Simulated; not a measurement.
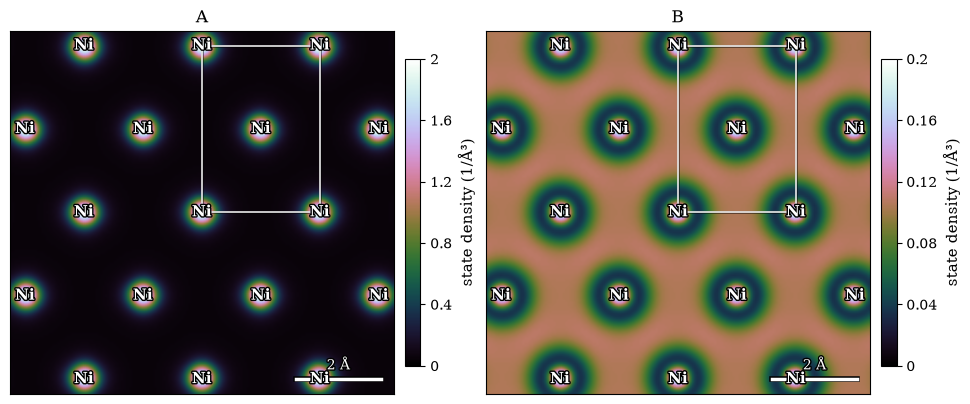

Ni: densities of the states in two energy windows, on the (11̄0) plane of the conventional cell.

Space group Im-3m; the calculation finds a residual pressure of about 8 GPa at this fixed cell; spin-polarised. Net moment 0.6 μB in the 1-atom cell of the calculation; not all magnetic orders were tried. This isn't the usual form at ambient conditions. The cell comes from a database of computed structures, not from a measurement.

Method: DFT PBE, scalar-relativistic, plane waves, PAW.

The plotted fields are those of the smooth pseudo-waves, so they aren't physical inside the PAW spheres.

Match the panels to the energy ranges (zero at the Fermi level): −9.2 to −6.1 eV and −6.1 to −3.1 eV.

Panel A: −6.1 to −3.1 eV, the middle third of the occupied valence band, mainly Ni 3d (80 %) and Ni 4s (20 %).
Panel B: −9.2 to −6.1 eV, the lower third of the occupied valence band, mainly Ni 4s (95 %).
The characters are Löwdin shares on a minimal set of atomic orbitals.

Time and hardware: of two timed runs behind this, the shorter needed 4.9 s of wall time and the longer 15 s, on 2 threads of Arm Neoverse N1. The hosts were shared, so the times are rough. The program was a development build.
